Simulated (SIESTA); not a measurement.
# Energy of CdS along an even scaling of the cell

System: CdS (2 atoms in the cell).
Method: Kohn-Sham DFT of a periodic cell, PBE, PseudoDojo 0.4 standard NC, numerical atomic orbitals, no spin polarisation (SIESTA 5.4.2).

The 7 runs differ only in the geometry, by an even scaling of the cell at fixed fractional positions. The structure derives from a Materials Project entry.

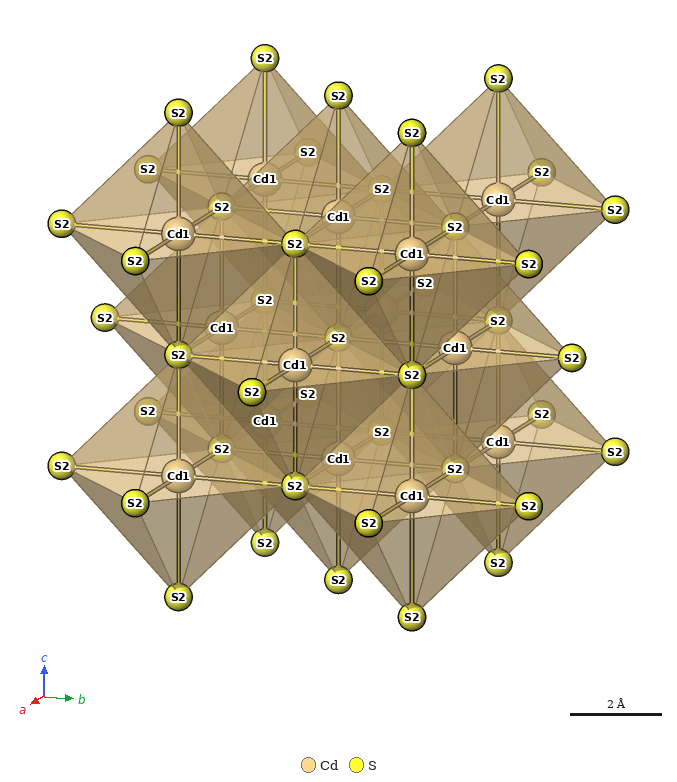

Figure 1. The structure of run 4 (polyhedral view of the cell 4 times as large as that of the calculation, set on its symmetry axes, seen slightly off an axis; polyhedra are completed across the faces of the cell; atoms are numbered from 1 in the order of the input).

### Input of run 4
```
SystemName                      CdS
SystemLabel                     CdS
NumberOfSpecies                 2
NumberOfAtoms                   2
%block ChemicalSpeciesLabel
  1  48 Cd
  2  16 S
%endblock ChemicalSpeciesLabel

LatticeConstant                 1.0 Ang
%block LatticeVectors
     0.0000000000     2.7532440000     2.7532440000
     2.7532440000     0.0000000000     2.7532440000
     2.7532440000     2.7532440000     0.0000000000
%endblock LatticeVectors
AtomicCoordinatesFormat         Ang
%block AtomicCoordinatesAndAtomicSpecies
     0.0000000000     0.0000000000     0.0000000000  1
     2.7532440000     2.7532440000     2.7532440000  2
%endblock AtomicCoordinatesAndAtomicSpecies

%block kgrid.MonkhorstPack
    8   0   0  0.0
    0   8   0  0.0
    0   0   8  0.0
%endblock kgrid.MonkhorstPack
XC.Functional                   GGA
XC.Authors                      PBE
PAO.BasisSize                   DZP
PAO.EnergyShift                 0.002 Ry
Mesh.Cutoff                     800 Ry
OccupationFunction              FD
ElectronicTemperature           0.05 eV
MaxSCFIterations                120
SCF.MustConverge                false
SCF.Mixer.Method                Pulay
SCF.Mixer.Weight                0.25
SCF.Mixer.History               8
SCF.DM.Tolerance                5.0e-05
SCF.H.Tolerance                 1.0e-03 eV
WriteForces                     true
Charge.Mulliken                 end
```

Command:
```bash
siesta CdS.fdf > CdS.out 2>&1
```

Run 6 differs from it as follows:
```diff
-     0.0000000000     2.7532440000     2.7532440000
-     2.7532440000     0.0000000000     2.7532440000
-     2.7532440000     2.7532440000     0.0000000000
+     0.0000000000     2.7894750496     2.7894750496
+     2.7894750496     0.0000000000     2.7894750496
+     2.7894750496     2.7894750496     0.0000000000
-     2.7532440000     2.7532440000     2.7532440000  2
+     2.7894750496     2.7894750496     2.7894750496  2
```

### Results, with one run withheld

| run | volume per atom (Å³) | free energy per atom, from the lowest run given (meV) | pressure (GPa) | gap on the mesh (eV) |
| --- | --- | --- | --- | --- |
| 1 | 19.618 | 20.43 | 5.46 | 0.27 |
| 2 | 20.036 | 8.87 | 3.41 | 0.27 |
| 3 | 20.453 | 2.36 | 1.67 | 0.27 |
| 4 | 20.871 | 0.00 | 0.21 | 0.28 |
| 5 | 21.288 | 1.40 | −1.26 | 0.27 |
| 6 | 21.705 | ? | ? | ? |
| 7 | 22.123 | 14.20 | −3.57 | 0.26 |

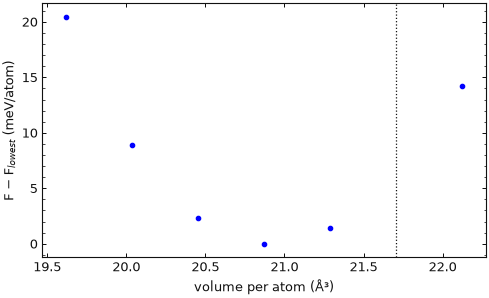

Figure 2. Free energy per atom of the runs given; the dotted line marks run 6.

Estimate the energy of run 6 from the others.

A cubic polynomial in V^(−2/3) (the Birch–Murnaghan form), fitted to the 6 runs given, misses them by at most 0.07 meV per atom. With x = V^(−2/3) − 0.13262 Å⁻², it reads F = 0.41371 + 1066.7 x + 6.1804e+05 x² + 2.0428e+06 x³ (meV per atom). At run 6 it gives 6.30 meV per atom, and the run itself gives 6.34. The slope of the fit gives a pressure −dF/dV of −2.47 GPa there, and the run prints −2.48 GPa. The fit has its minimum at 20.910 Å³ per atom, where V d²F/dV² gives 72.4 GPa: the bulk modulus at this level, since symmetry fixes the shape and the positions.

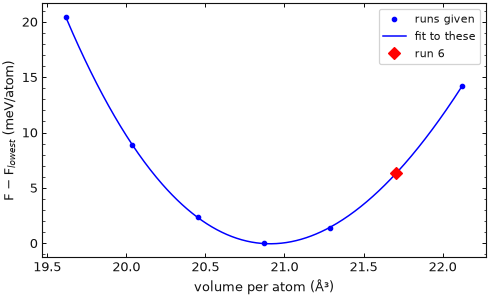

Figure 3. The fit and the withheld run.

### Some lines of the output (run 6)
```
[...]
outcell: Cell volume (Ang**3)        :     43.4108
stepf: Fermi-Dirac step function
siesta: Etot    =     -5070.190145
siesta: FreeEng =     -5070.190145
        iscf     Eharris(eV)        E_KS(eV)     FreeEng(eV)     dDmax    Ef(eV) dHmax(eV)
siesta: E_KS(eV) =            -5071.9054
siesta: E_KS - E_eggbox =     -5071.9054
siesta: Etot    =     -5071.905364
siesta: FreeEng =     -5071.906390
siesta:         Fermi =      -4.796603
siesta: Cell volume =         43.410765 Ang**3
    Orbital volume contribution        =           1.665991 eV
```

Notes: With a small basis of atomic orbitals these values can differ much from converged plane-wave results.

Timing: 7 timed runs behind this (PBE single point; inputs of 2 atoms) took 22 to 32 s of wall time each (median 27 s), on one thread of Arm Neoverse V1. The hosts were shared with other jobs, which can slow a run.
